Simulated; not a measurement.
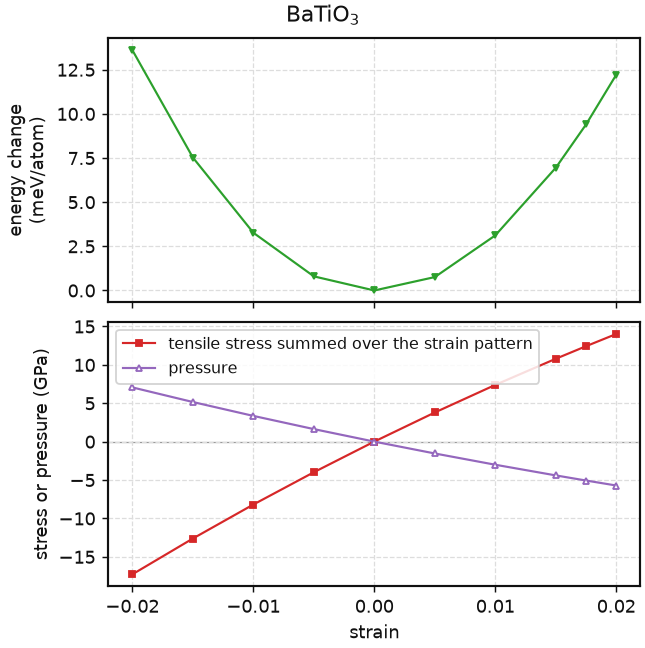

Computed with an electronic-structure code: homogeneous strain of a crystal along one Voigt pattern with engineering shear, fractional coordinates fixed, by plane-wave density functional theory with PAW datasets, free energies less that of the undisturbed cell, pressure positive in compression; scalar-relativistic. Level: PBE+U, no spin polarisation.

| setting | value |
| --- | --- |
| wave cutoff | 420 eV |
| k mesh | 6×6×6 |
| occupations | Gaussian |
| smearing width | 0.05 eV |
| k shift | (0, 0, 0) (mesh steps) |
| start | relaxed |
| strain pattern | (1, 1, 0, 0, 0, 0) (xx yy zz yz xz xy with engineering shear) |

Starting cell:
```
CELL_PARAMETERS angstrom
4.00822 0.00000 0.00000
0.00000 2.87328 2.88592
0.00000 -2.87328 2.88592
ATOMIC_POSITIONS crystal
Ba 0.00000 0.00808 0.00808
Ti 0.50000 0.51971 0.51971
O 0.00000 0.49163 0.49163
O 0.50000 0.49381 0.98300
O 0.50000 0.98300 0.49381
```

Figure. Energy change, tensile stress summed over the strain pattern and pressure against strain for BaTiO₃, space group Amm2 (No. 38).

The energy rises on both sides of the starting structure, which is therefore the lowest of these points. The energy change is 13.61 meV/atom at strain −0.0200 and 12.22 meV/atom at 0.0200; the lowest computed point is at strain 0.0000 (0.00 meV/atom). The tensile stress summed over the strain pattern rises from −17.3 GPa at strain −0.0200 to 14.0 GPa at 0.0200, and changes sign near 0.0000. The pressure falls from 7.1 GPa at strain −0.0200 to −5.7 GPa at 0.0200, and changes sign near 0.0000. The slope of tensile stress is 778 GPa.

Time and hardware: 10 of the runs behind this (PBE+U single point; inputs of 5 atoms) needed 14 to 17 s of wall time each (median 14 s), on one thread of Arm Neoverse V2. Launch command: `dft run input.yaml --threads 1 --pin off --max-ram 2560MiB --backend cpu --events-out ev --progress --plain --runs-dir out`. The hosts were shared with other jobs. The program was a development build.
